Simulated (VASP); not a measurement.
# HgBr: 7 runs along one coordinate

System: HgBr (I4/mmm, 4 atoms in the cell).
Method: Kohn-Sham DFT of a periodic cell, PBE, VASP PAW PBE potentials, recommended, no spin polarisation (VASP 6.6.1).

The 7 runs differ only in the geometry, by an even scaling of the cell at fixed fractional positions. The structure derives from an entry of the Crystallography Open Database.

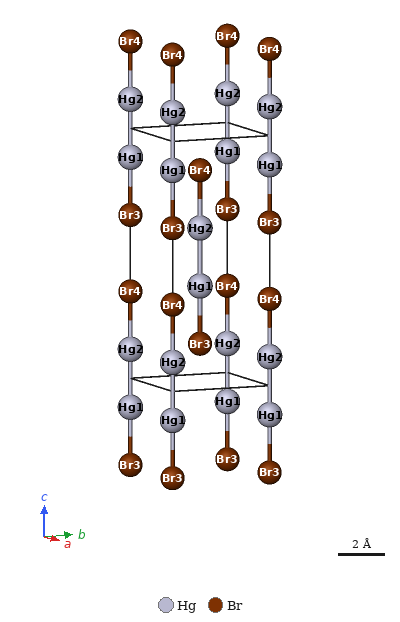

Figure 1. The structure of run 4 (ball-and-stick view of the cell 2 times as large as that of the calculation, set on its symmetry axes, seen slightly off an axis; atoms are numbered from 1 in the order of the input).

## INCAR of run 4
```
PREC = Accurate
ENCUT = 520
EDIFF = 1E-7
ISMEAR = -1
SIGMA = 0.05
LREAL = F
LASPH = T
NELM = 60
ALGO = Normal
ISIF = 2
LWAVE = F
LCHARG = F
GGA = PE
NBANDS = 27
```

## KPOINTS of run 4
```
Automatic mesh
0
Gamma
  8 8 8
```

## POSCAR of run 4
```
HgBr
1.0
   -2.3300000000      2.3300000000      5.5600000000
    2.3300000000     -2.3300000000      5.5600000000
    2.3300000000      2.3300000000     -5.5600000000
Hg Br
2 2
Direct
    0.8840000000      0.8840000000      0.0000000000
    0.1160000000      0.1160000000      0.0000000000
    0.6530000000      0.6530000000      0.0000000000
    0.3470000000      0.3470000000      0.0000000000
```

Command:
```bash
cat potpaw_PBE.64/Hg/POTCAR potpaw_PBE.64/Br/POTCAR > POTCAR
mpirun -np 1 vasp_std > vasp.out
```

Run 3 has the same physical settings and fractional positions; its lattice vectors (Å) are:
```
  -2.314362    2.314362    5.522683
   2.314362   -2.314362    5.522683
   2.314362    2.314362   -5.522683
```

## Results, with one run withheld

```csv
run,volume per atom (Å³),"free energy per atom, from the lowest run given (meV)",pressure (GPa),gap on the mesh (eV)
1,28.374,66.21,5.96,2.12
2,28.977,45.91,4.75,2.08
3,29.581,?,?,?
4,30.185,17.71,2.73,1.99
5,30.788,8.91,1.88,1.95
6,31.392,3.12,1.13,1.91
7,31.996,0.00,0.47,1.87
```

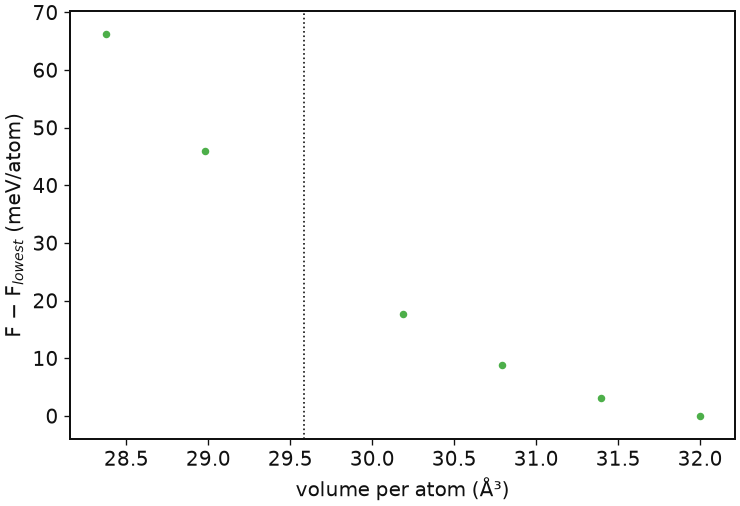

Figure 2. Free energy per atom of the runs given; the dotted line marks run 3.

Estimate the energy of run 3 from the others.

A cubic polynomial in V^(−2/3) (the Birch–Murnaghan form), fitted to the 6 runs given, misses them by at most 0.01 meV per atom. With x = V^(−2/3) − 0.10303 Å⁻², it reads F = 16.799 + 7385.3 x + 8.0108e+05 x² + 5.2862e+06 x³ (meV per atom). At run 3 it gives 29.90 meV per atom, and the run itself gives 29.91. The slope of the fit gives a pressure −dF/dV of 3.72 GPa there, and the run prints 3.68 GPa. The fit has no minimum inside this range. The gap on the mesh goes, without turning, from 2.12 eV in run 1 to 1.87 eV in run 7; run 3 has 2.03 eV. These are gaps of this functional on this mesh, which can miss the band edges; they aren't the measured gap.

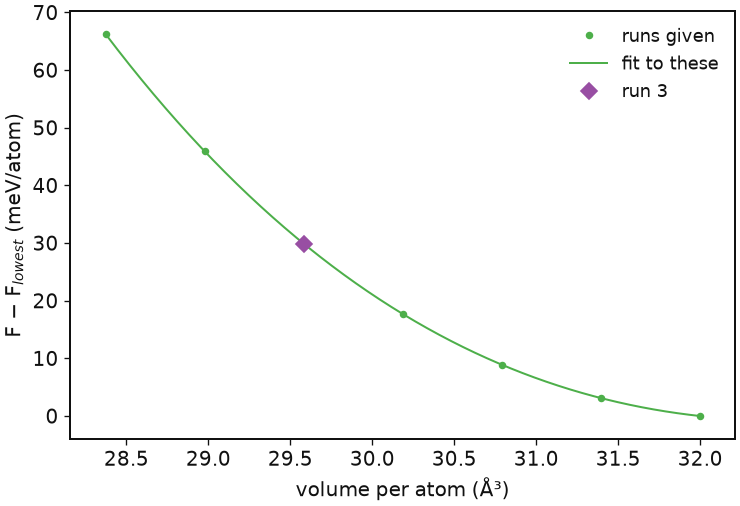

Figure 3. The fit and the withheld run.

## OSZICAR and lines of OUTCAR (run 3)
```
N       E                     dE             d eps       ncg     rms          rms(c)
DAV:   1     0.275354795976E+03    0.27535E+03   -0.17646E+04  3186   0.126E+03
DAV:   2     0.114950956347E+02   -0.26386E+03   -0.25373E+03  3479   0.303E+02
DAV:   3    -0.565551404027E+01   -0.17151E+02   -0.17035E+02  3784   0.749E+01
DAV:   4    -0.581226614808E+01   -0.15675E+00   -0.15661E+00  3517   0.709E+00
DAV:   5    -0.581314838237E+01   -0.88223E-03   -0.88220E-03  3656   0.557E-01    0.916E+00
DAV:   6    -0.520622897753E+01    0.60692E+00   -0.95876E-01  4000   0.116E+01    0.681E+00
DAV:   7    -0.518007289505E+01    0.26156E-01   -0.52073E-01  3374   0.404E+00    0.303E+00
DAV:   8    -0.517879972063E+01    0.12732E-02   -0.86923E-02  3465   0.288E+00    0.500E-01
DAV:   9    -0.517688886201E+01    0.19109E-02   -0.11916E-02  3428   0.124E+00    0.179E-01
DAV:  10    -0.517693743306E+01   -0.48571E-04   -0.12009E-03  3440   0.262E-01    0.619E-02
DAV:  11    -0.517694739708E+01   -0.99640E-05   -0.17977E-04  3560   0.104E-01    0.314E-02
DAV:  12    -0.517695792814E+01   -0.10531E-04   -0.39211E-05  3386   0.414E-02    0.175E-02
DAV:  13    -0.517695692504E+01    0.10031E-05   -0.75814E-06  3491   0.237E-02    0.102E-02
DAV:  14    -0.517695679995E+01    0.12509E-06   -0.12257E-06  3413   0.551E-03    0.146E-03
DAV:  15    -0.517695672305E+01    0.76901E-07   -0.13872E-07  2755   0.296E-03
   1 F= -.51769567E+01 E0= -.51769567E+01  d E =-.132172E-09
[... from OUTCAR:]
  free energy    TOTEN  =        -5.17695672 eV
  energy without entropy =       -5.17695672  energy(sigma->0) =       -5.17695672
 E-fermi :   1.4100     XC(G=0):  -8.9287     alpha+bet : -6.1858
  free  energy   TOTEN  =        -5.1769567230 eV
  energy  without entropy=       -5.1769567229  energy(sigma->0) =       -5.17695672
```

Notes: Spin–orbit coupling is left out, which matters for Hg.

Wall times with 4 atoms in the input: PBE single point, 3.5 min; PBE equation of state (6 runs), 3.2 to 4.9 min each. They ran on one MPI rank of Intel Xeon Platinum 8488C (Sapphire Rapids). This isn't a like-for-like benchmark. The hosts were shared with other jobs.
